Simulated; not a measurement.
```
Tl Cl
1.0
     0.00000    6.32916   -6.32916
    -6.32916    0.00000   -6.32916
    -6.32916    6.32916    0.00000
Tl Cl
7 8
Cartesian
  -3.1646 6.3292 -3.1646
  -6.3292 6.3292 -6.3292
  -6.3292 3.1646 -3.1646
  0.0000 3.1646 -3.1646
  0.0000 0.0000 0.0000
  -3.1646 3.1646 -6.3292
  -3.1646 0.0000 -3.1646
  -6.3292 6.3292 -9.4937
  -6.2831 3.1646 -6.3292
  -3.1646 6.2831 -6.3292
  -3.1646 3.1646 -3.2107
  -9.4937 9.4937 -9.4477
  -9.4937 6.3752 -6.3292
  -6.3752 9.4937 -6.3292
  -6.3292 6.3292 -3.1646
```

The calculation used DFT PBEsol, scalar-relativistic, plane waves, PAW.

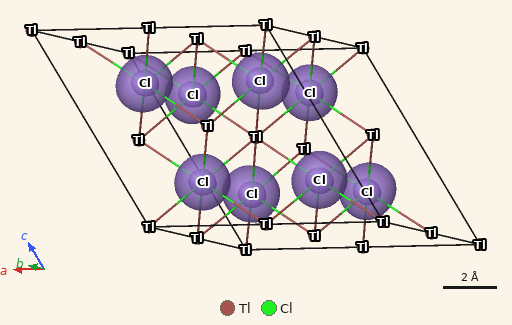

Tl$_{7}$Cl$_{8}$ (cell charge −1, with a compensating background) (cell with a defect). Isosurface of the electron localisation function at 0.8 (purple), seen at an oblique angle. Core shells and regions of very low density are left out. Sticks mark near contacts.

Q: Where are the electrons localised?

A: The surface consists of eight regions wrapped around Cl (the valence shell of each), counted in one cell of 15 atoms. Any copies at cell faces, edges or corners count once.

Values along the shortest contacts:
Tl–Cl (3.12 Å): the ELF is about 0.10 at the midpoint: no localised pair shows between them. Tl–Cl (3.16 Å): the ELF is about 0.10 at the midpoint: no shared electron pair shows on this line.

Q: Metal or insulator at this level of theory?

A: It is gapped, with a Kohn–Sham gap of 2.0 eV on the k-point mesh (the band edges may lie off the mesh, which would make the gap smaller).

The PBEsol relaxation behind this (15 atoms in its input) took 25 s (wall time) on 4 threads of Arm Neoverse V1, with a peak memory of 1.4 GiB. Launch command: `dft run input.yaml --threads 4 --pin off --max-ram 9216MiB --backend cpu --events-out ev --progress --plain --runs-dir out`. The host was shared, so the time is rough. The program was a development build.
